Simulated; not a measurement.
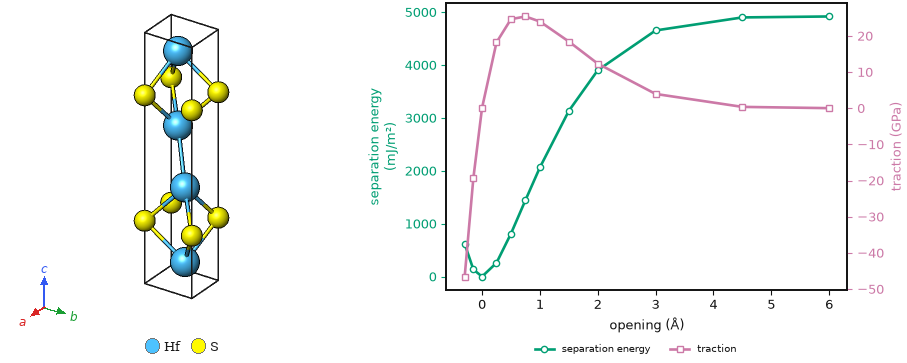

The plot gives the computed separation energy and traction against opening for Hf₂S, space group P6_3/mmc (No. 194). The cell is drawn beside the plot.

The given structure:
```yaml
crystal:
  lattice:
    - [-3.34653, 0.00000, 0.00000]
    - [-1.67327, -2.89818, 0.00000]
    - [0.00000, 0.00000, 11.66424]
  atoms:
    - { symbol: Hf, position: [0.66667, 0.66667, 0.39862] }
    - { symbol: Hf, position: [0.33333, 0.33333, 0.89862] }
    - { symbol: Hf, position: [0.66667, 0.66667, 0.10138] }
    - { symbol: Hf, position: [0.33333, 0.33333, 0.60138] }
    - { symbol: S, position: [0.00000, 0.00000, 0.25000] }
    - { symbol: S, position: [0.00000, 0.00000, 0.75000] }
```

Computed with an electronic-structure code: rigid opening of a crystal across a plane by lengthening cell vector c along the normal, one cut a cell, unrelaxed, by plane-wave density functional theory with PAW datasets, free energies less that of the undisturbed cell; scalar-relativistic. Level: PBEsol, no spin polarisation.

wave cutoff 420 eV; k mesh 16×16×4; occupations Gaussian; smearing width 0.15 eV; k shift (0, 0, 0) (mesh steps); start relaxed; height of the cut 0 (fraction of cell vector c).

Question: What work of separation does the curve reach?

Answer: The energy levels off at about 4920 mJ/m², the work of separating the two rigid halves, or 2460 mJ/m² for each new face on average.

Question: Is the starting structure at a minimum along this coordinate?

Answer: Yes: the energy rises on both sides of the starting structure, which is therefore a minimum along this path.

Time and hardware: 12 of the runs behind this (PBEsol single point; inputs of 6 atoms) needed 10 to 23 s of wall time each (median 13 s), on 2 threads of Intel Xeon 6975P-C (Granite Rapids). Launch command: `dft run input.yaml --threads 2 --pin off --max-ram 5120MiB --backend cpu --events-out ev --progress --plain --runs-dir out`. The hosts were shared, so the times are rough. The program was a development build.
